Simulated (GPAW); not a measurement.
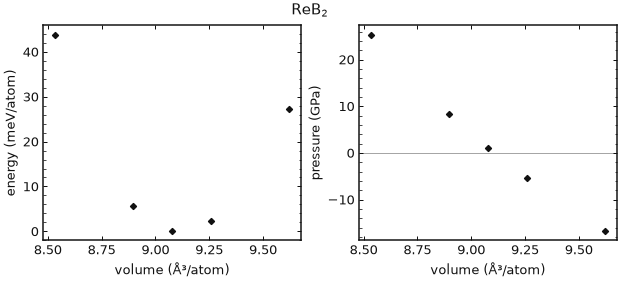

The picture above shows the energy and pressure against volume for ReB₂, space group P6_3/mmc (No. 194).

Cell as given: a = 2.900 Å, b = 2.900 Å, c = 7.478 Å, α = 90.00°, β = 90.00°, γ = 120.00°; 6 atoms.

Calculation (GPAW 26.7.0): PAW DFT in plane waves, on a grid or in atomic orbitals, no spin polarisation; energies at scaled volumes of the given cell, shape and fractions fixed, counted from the fit's minimum, third-order Birch-Murnaghan fit. Level: PBE. Hubbard U: Re d 4 eV.

k mesh 7×7×3; occupations Fermi–Dirac; smearing width 0.05 eV; potentials GPAW PAW data sets (gpaw data 1.2.1); wave cutoff 800 eV; program settings basis pw.

The points at volume 8.7143 Å³/atom and 9.4405 Å³/atom are left out of the plot. What values does the calculation give there?

| volume (Å³/atom) | energy (meV/atom) | pressure (GPa) |
| --- | --- | --- |
| 8.7143 | 19.96 | 16.37 |
| 9.4405 | 11.62 | −11.28 |

Limits of the calculation: coarse k mesh; the atomic fractions, and in a volume scan the shape, are frozen while scaling, which makes layered, chain and framework solids too stiff.

Timing: the PBE+U equation of state behind this (6 atoms in its input) took 3.9 min (wall time) on one thread of AMD EPYC 7B13 (Zen 3). The host was shared, so the time is rough.
